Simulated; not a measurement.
# Calculations on TiO2

## 1. Relaxation

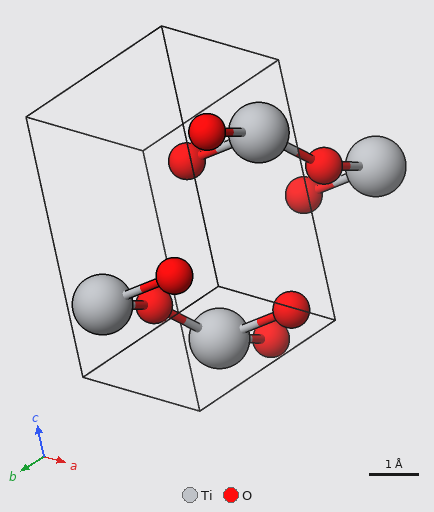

Crystalline TiO₂ (set up in C2/c), before the relaxation. A ball-and-stick model of the cell of the calculation, repeated 2 × 1 × 1 with one cell outlined, seen from a free direction.

Case: the database's cell, atoms relaxed.

Computed with DFT PBE, scalar-relativistic, plane waves, PAW.

Input file:
```yaml
crystal:
  lattice:
    - [2.706034, -2.706655, 0.0]
    - [2.706034, 2.706655, 0.0]
    - [-2.633531, 0.0, 4.796637]
  atoms:
    - { symbol: Ti, position: [0.13411, 0.86589, 0.25] }
    - { symbol: Ti, position: [0.86589, 0.13411, 0.75] }
    - { symbol: O, position: [0.331221, 0.088755, 0.667149] }
    - { symbol: O, position: [0.668779, 0.911245, 0.332851] }
    - { symbol: O, position: [0.911245, 0.668779, 0.832851] }
    - { symbol: O, position: [0.088755, 0.331221, 0.167149] }
basis:
  ecutwfc: 420
kpoints:
  mp_grid: { grid: [8, 8, 6] }
hamiltonian:
  xc: pbe
scf:
  occupations: { method: gaussian, width: 0.02 }
output:
  forces: true
  stress: true
  eigenvalues: true
relax:
  adjacent_minimum: "off"
  f_tol: 0.01
  max_steps: 40
```

Launched with:
```bash
dft run input.yaml --threads 1 --pin off --max-ram 2560MiB --backend cpu --events-out ev --progress --plain --runs-dir out
```

Predict the outcome.

Answer. The largest moves, 0.027 Å, are those of Ti1 and Ti2. Ti1 goes along [−1 1 0]. By element the largest moves are Ti 0.027 Å, O 0.012 Å. The cell doesn't change. Among the contacts that change: Ti1–Ti2 3.097 → 3.072 Å, Ti1–Ti2 (another image) 3.042 → 3.065 Å, Ti1–O4 1.933 → 1.951 Å, Ti1–O4 (another image) 1.976 → 1.961 Å. The space group stays C2/c (No. 15). After 4 geometry steps the energy has fallen by 3.7 meV per cell of the calculation. The largest force component goes from 0.12 to 0.0026 eV/Å.

Step by step:

| step | E − E(0), meV/atom | largest force component, eV/Å |
| --- | --- | --- |
| 0 | 0.00 | 0.1228 |
| 1 | -0.35 | 0.0647 |
| 2 | -0.51 | 0.0329 |
| 3 | -0.60 | 0.0138 |
| 4 | -0.62 | 0.0026 |

## 2. Relaxation

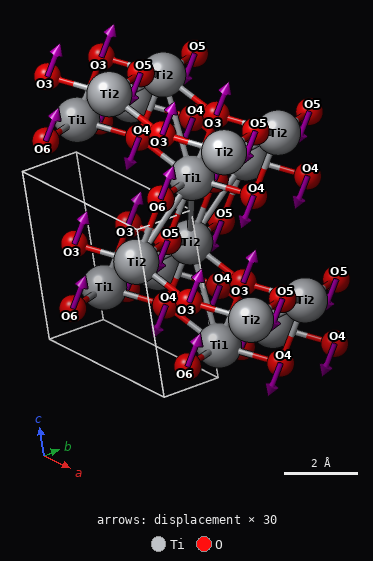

This is a relaxation of a crystal of TiO$_{2}$ (set up in I4_1/amd). The starting structure is drawn; purple arrows show the displacements (the part carried along by the change of the cell is left out), magnified 30 times.

The picture is a ball-and-stick view of the cell of the calculation, repeated 2 × 2 × 2 with one cell outlined, seen slightly off an axis.

Case: volume × 0.91, shape and atoms relaxed.

Theory: DFT PBE, scalar-relativistic, plane waves, PAW.

Input
```yaml
crystal:
  lattice:
    - [2.6341040705, -2.6342181362, -0.0195941078]
    - [2.6341040705, 2.6342181362, -0.0195941078]
    - [-2.5995070105, 0.0, 4.6088144818]
  atoms:
    - { symbol: Ti, position: [0.1250058852, 0.8749941148, 0.25] }
    - { symbol: Ti, position: [0.8749941148, 0.1250058852, 0.75] }
    - { symbol: O, position: [0.3370573724, 0.0870338155, 0.674076404] }
    - { symbol: O, position: [0.6629426276, 0.9129661845, 0.325923596] }
    - { symbol: O, position: [0.9129661845, 0.6629426276, 0.825923596] }
    - { symbol: O, position: [0.0870338155, 0.3370573724, 0.174076404] }
basis:
  ecutwfc: 420
kpoints:
  mp_grid: { grid: [8, 8, 6] }
hamiltonian:
  xc: pbe
scf:
  occupations: { method: gaussian, width: 0.02 }
output:
  forces: true
  stress: true
  eigenvalues: true
relax:
  adjacent_minimum: "off"
  f_tol: 0.01
  max_steps: 30
  cell: { stress_tol: 0.1, fix: [volume] }
```

Command:
```bash
dft run input.yaml --threads 1 --pin off --max-ram 2560MiB --backend cpu --events-out ev --progress --plain --runs-dir out
```

### Which element moves most?

Oxygen: up to 0.035 Å, against 0.000 Å for titanium.

### What did the optimiser do to the structure, and how much energy did it gain?

The energy falls by 2.6 meV per atom in 4 accepted moves (7 points after the start). Largest force component: 0.22 eV/Å at the start, 0.00014 eV/Å at the end. Pressure: 20.46 GPa at the start and 18.04 GPa at the end. The line search rejected the trial step at point 3 of the run, counted from 0. The SCF was repeated twice at an unchanged geometry on a basis and grid sized afresh for the cell, which shifted the energy by 0.1 meV per atom at most. The largest moves relative to the cell, 0.035 Å, are those of O3, O4, O5 and O6. O6 goes along [1 1 2]. Ti stays in place. The drawn cell changes at constant volume: a = b 3.725 → 3.756 Å (+0.8 %), c 5.291 → 5.238 Å (−1.0 %), α 110.6° → 111.0°, β 110.6° → 111.0°. Some distances before and after: Ti1–Ti2 2.955 → 2.937 Å, Ti1–O4 1.895 → 1.903 Å. Bond angles that change, for instance: Ti2–O5–Ti2 158.8° → 161.4°. The space group stays I4_1/amd (No. 141). The run took 110 s on 1 thread of Intel(R) Xeon(R) Platinum 8175M CPU @ 2.50GHz (Skylake/Cascade Lake), with other jobs on the host, peak memory 0.53 GiB.

## 3. A change

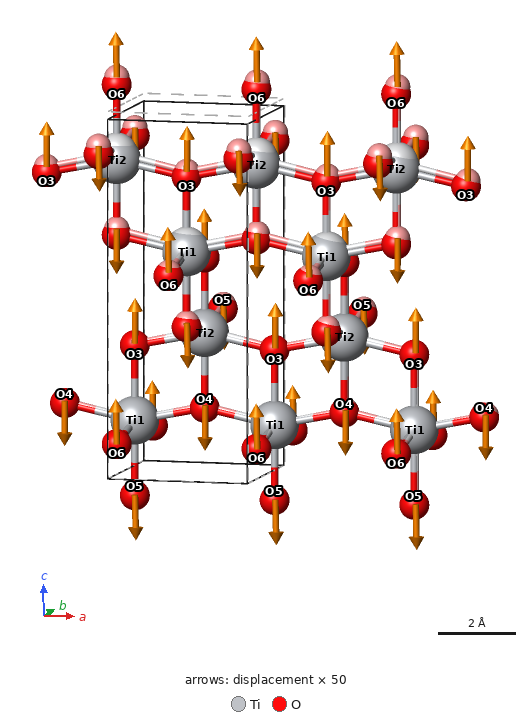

Solid TiO2, drawn pale, and a changed version of it, drawn solid. The orange arrows show how the atoms are displaced (without the part that the change of the cell carries along), magnified 50 times. The picture is a ball-and-stick view of the conventional cell (2 times the calculation's cell), repeated 2 × 1 × 1 with one cell outlined, seen slightly off an axis. Lengths and directions refer to the drawn axes.

Level of theory: DFT PBE, scalar-relativistic, plane waves, PAW. Settings: plane-wave cutoff 420 eV; k-point mesh 8 × 8 × 6; occupations gaussian; smearing width 0.02 eV; no spin polarisation.

**Describe the change and its computed effect.**

The volume is changed by −3.0 %. The cell's shape and the atoms are relaxed at that volume. Cell: a = b 3.799 → 3.781 Å (−0.5 %), c 9.699 → 9.498 Å (−2.1 %). Volume −3.0 %. The largest moves relative to the cell, 0.024 Å, are those of O3, O4, O5 and O6. O5 goes along −c. Largest moves by element: O 0.024 Å, Ti 0.001 Å. Among the bonded contacts that change: O–Ti 2.003 → 1.985 Å, O–Ti 1.946 → 1.930 Å. The space group stays I4_1/amd (No. 141). Energy change: +5.9 meV per atom. Pressure: 0.0 GPa before, 5.5 GPa after.
